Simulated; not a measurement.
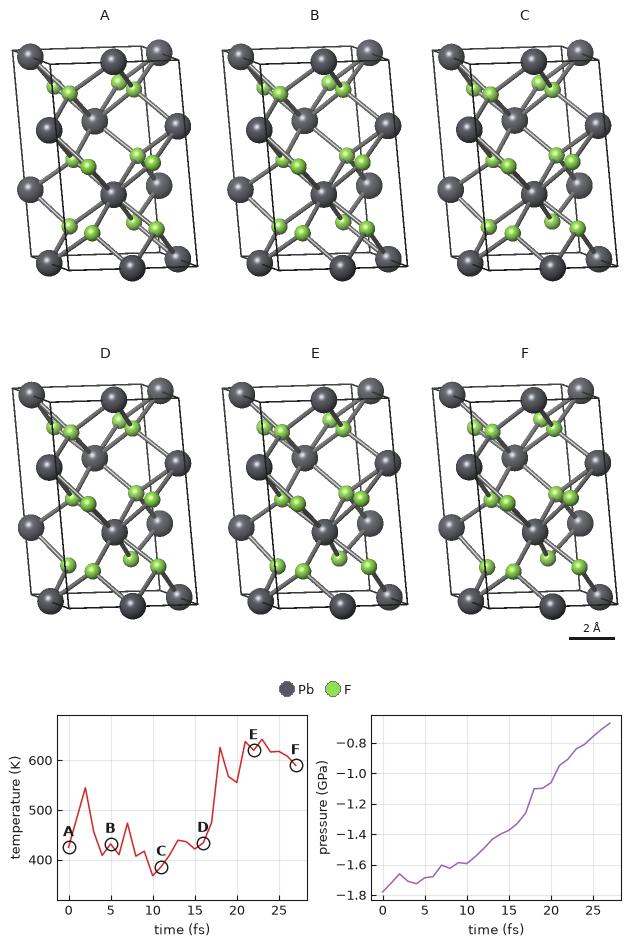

Molecular dynamics of an 18-atom cell of PbF2 (set up in Aea2), 27 fs long. Frames (A at 0 fs, B at 5 fs, C at 11 fs, D at 16 fs, E at 22 fs, F at 27 fs) and the history of the run. Style: ball-and-stick. Shown: the simulation cell, slightly off an axis. Bonds to atoms that aren't drawn are left out.

Level of theory: DFT PBE+D3(BJ), scalar-relativistic, plane waves, PAW. Settings: plane-wave cutoff 420 eV; k-point mesh 2 × 2 × 2; Fermi-Dirac smearing 0.0388 eV; volume 1.01 times that of the reference cell; Langevin thermostat (NVT); set temperature 450 K; time step 1 fs; friction 0.05 per fs.

The input:
```yaml
crystal:
  lattice:
    - [0.0, 0.0, 6.0425786852]
    - [-6.0440696221, 0.0, 0.0]
    - [0.0, -9.0360709839, -3.0212893426]
  atoms:
    - { symbol: Pb, position: [0.3108123333, 0.5, 0.6666666667] }
    - { symbol: Pb, position: [0.977479, 0.5, 1.0] }
    - { symbol: Pb, position: [0.6441456667, 0.5, 0.3333333333] }
    - { symbol: Pb, position: [0.8108123333, 0.0, 0.6666666667] }
    - { symbol: Pb, position: [0.477479, 0.0, 1.0] }
    - { symbol: Pb, position: [0.1441456667, 0.0, 0.3333333333] }
    - { symbol: F, position: [0.9636466667, 0.235227, 0.4950193333] }
    - { symbol: F, position: [0.6303133333, 0.235227, 0.8283526667] }
    - { symbol: F, position: [0.29698, 0.235227, 0.161686] }
    - { symbol: F, position: [0.135294, 0.764773, 0.838314] }
    - { symbol: F, position: [0.8019606667, 0.764773, 0.1716473333] }
    - { symbol: F, position: [0.4686273333, 0.764773, 0.5049806667] }
    - { symbol: F, position: [0.1303133333, 0.264773, 0.8283526667] }
    - { symbol: F, position: [0.79698, 0.264773, 0.161686] }
    - { symbol: F, position: [0.4636466667, 0.264773, 0.4950193333] }
    - { symbol: F, position: [0.9686273333, 0.735227, 0.5049806667] }
    - { symbol: F, position: [0.635294, 0.735227, 0.838314] }
    - { symbol: F, position: [0.3019606667, 0.735227, 0.1716473333] }
basis:
  ecutwfc: 420
kpoints:
  mp_grid: { grid: [2, 2, 2], shift: [0.5, 0.5, 0.5] }
hamiltonian:
  xc: pbe
  dispersion: d3bj
scf:
  occupations: { method: fermi_dirac, width: 0.0388 }
  lower_state_search: "off"
  convergence: { dr2_threshold: 1.0e-07 }
output:
  forces: true
  stress: true
md:
  timestep: 1.0
  n_steps: 27
  ensemble: nvt_langevin
  temperature: 450.0
  initial_velocities: maxwell_boltzmann
  seed: 24557
  friction: 0.05
```

Launched with:
```bash
dft run input.yaml --threads 4 --pin off --max-ram 5120MiB --backend cpu --events-out ev --progress --plain --runs-dir out
```

Q: Describe the run.

A: In the second half of the run the atoms are, in the root-mean-square, this far from where they began (common drift taken out): F 0.12 Å, Pb 0.06 Å. The run lasts only 27 fs, too short to tell vibration from diffusion. Over the second half the temperature averages 560 K (spread ±79 K). The potential energy still changes at the end, so equilibrium isn't shown. The potential energy in the second half lies on average 13.8 meV per atom above the first frame. The mean pressure there is −1.0 GPa.

The run took 110 s on 4 threads of Intel(R) Xeon(R) Platinum 8259CL CPU @ 2.50GHz (Skylake/Cascade Lake), on a shared host, peak memory 1 GiB.
